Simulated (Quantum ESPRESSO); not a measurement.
# A series of single points on Li2O

System: Li2O (Fm-3m, 3 atoms in the cell).
Method: Kohn-Sham DFT of a periodic cell, rev-vdW-DF2, PseudoDojo 0.4.1 SR PBE standard, no spin polarisation (Quantum ESPRESSO 7.5).

The 7 runs differ only in the geometry, by an even scaling of the cell at fixed fractional positions. The structure derives from a Materials Project entry.

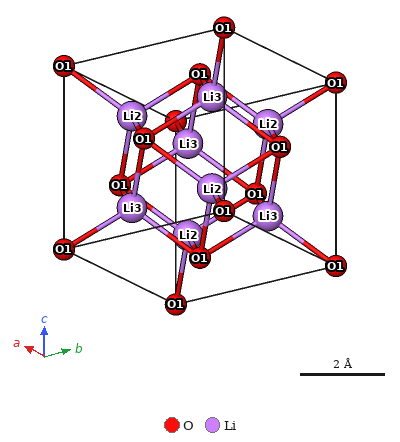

Figure 1. The structure of run 4 (ball-and-stick view of the cell 4 times as large as that of the calculation, set on its symmetry axes, seen at an oblique angle; atoms are numbered from 1 in the order of the input).

**Input of run 4**
```
&CONTROL
  calculation = 'scf'
  prefix = 'pwscf'
  outdir = './tmp'
  pseudo_dir = './pseudo'
  tprnfor = .true.
  tstress = .true.
  disk_io = 'nowf'
/
&SYSTEM
  ibrav = 0
  nat = 3
  ntyp = 2
  ecutwfc = 84
  nbnd = 12
  input_dft = 'vdw-df2-b86r'
  occupations = 'smearing'
  smearing = 'fd'
  degauss = 0.00367493
/
&ELECTRONS
  conv_thr = 6d-10
  electron_maxstep = 120
  mixing_beta = 0.5
/
ATOMIC_SPECIES
O     15.9990 O.upf
Li     6.9400 Li.upf
CELL_PARAMETERS angstrom
   0.0000000000    2.3268543819    2.3268543819
   2.3268543819    0.0000000000    2.3268543819
   2.3268543819    2.3268543819    0.0000000000
ATOMIC_POSITIONS crystal
O      0.0000000000    0.0000000000    0.0000000000
Li     0.2500000000    0.2500000000    0.2500000000
Li     0.7500000000    0.7500000000    0.7500000000
K_POINTS automatic
10 10 10 0 0 0
```

Command:
```bash
OMP_NUM_THREADS=1 pw.x -in pw.in > pw.out
```

Lattice vectors (Å) and fractional positions of run 4:
```
   0.000000    2.326854    2.326854
   2.326854    0.000000    2.326854
   2.326854    2.326854    0.000000
O   0.000000  0.000000  0.000000
Li  0.250000  0.250000  0.250000
Li  0.750000  0.750000  0.750000
```

Run 6 differs from it as follows:
```diff
-   0.0000000000    2.3268543819    2.3268543819
-   2.3268543819    0.0000000000    2.3268543819
-   2.3268543819    2.3268543819    0.0000000000
+   0.0000000000    2.3574743983    2.3574743983
+   2.3574743983    0.0000000000    2.3574743983
+   2.3574743983    2.3574743983    0.0000000000
```

**Results, with one run withheld**

```csv
run,volume per atom (Å³),"free energy per atom, from the lowest run given (meV)",pressure (GPa),gap on the mesh (eV)
1,7.895,2.22,2.86,5.12
2,8.063,0.19,1.00,5.08
3,8.231,0.00,−0.67,5.04
4,8.399,1.48,−2.19,5.00
5,8.567,4.47,−3.55,4.96
6,8.735,?,?,?
7,8.903,14.42,−5.91,4.77
```

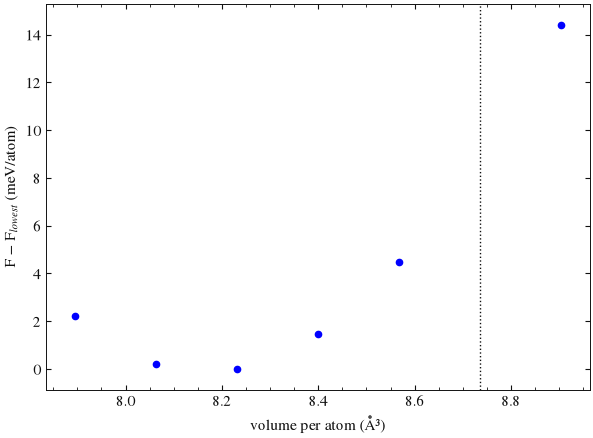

Figure 2. Free energy per atom of the runs given; the dotted line marks run 6.

What should run 6 give?

A cubic polynomial in V^(−2/3) (the Birch–Murnaghan form), fitted to the 6 runs given, misses them by under 0.01 meV per atom. With x = V^(−2/3) − 0.24331 Å⁻², it reads F = 0.70284 − 503.78 x + 75942 x² − 22291 x³ (meV per atom). At run 6 it gives 8.83 meV per atom, and the run itself gives 8.83. The slope of the fit gives a pressure −dF/dV of −4.76 GPa there, and the run prints −4.79 GPa. The fit has its minimum at 8.164 Å³ per atom, where V d²F/dV² gives 80.3 GPa: the bulk modulus at this level, since symmetry fixes the shape and the positions. The gap on the mesh goes, without turning, from 5.12 eV in run 1 to 4.77 eV in run 7; run 6 has 4.90 eV. These are gaps of this functional on this mesh, which can miss the band edges; they aren't the measured gap.

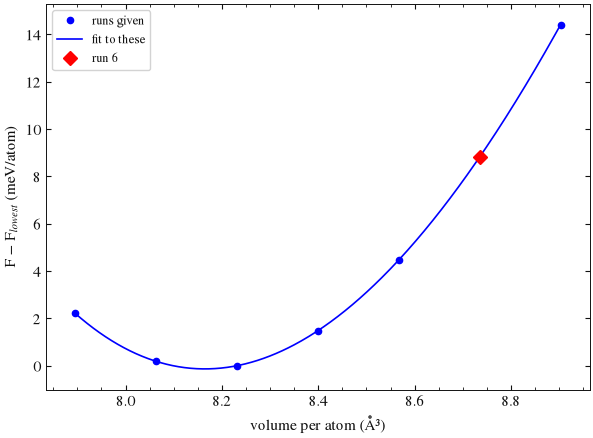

Figure 3. The fit and the withheld run.

**Some lines of the output (run 6)**
```
[...]
     number of k points=    47  Fermi-Dirac smearing, width (Ry)=  0.0037
     total energy              =     -62.05164176 Ry
     total energy              =     -62.16936346 Ry
     total energy              =     -62.19746022 Ry
     total energy              =     -62.19813707 Ry
     total energy              =     -62.19812007 Ry
     total energy              =     -62.19812249 Ry
     total energy              =     -62.19812281 Ry
     total energy              =     -62.19812285 Ry
     the Fermi energy is     3.3200 ev
!    total energy              =     -62.19812285 Ry
     The total energy is F=E-TS. E is the sum of the following terms:
     Computing stress (Cartesian axis) and pressure
          total   stress  (Ry/bohr**3)                   (kbar)     P=      -47.91
```

Notes: The record of the run, not the program, notes: potentials made for another functional. Points of doubt noted for this run: potentials made for another functional.

Run times: 7 timed runs behind this (rev-vdW-DF2 single point; inputs of 3 atoms) took 67 to 72 s of wall time each (median 70 s), on one thread of Arm Neoverse V2. The hosts were shared, so the times are rough.
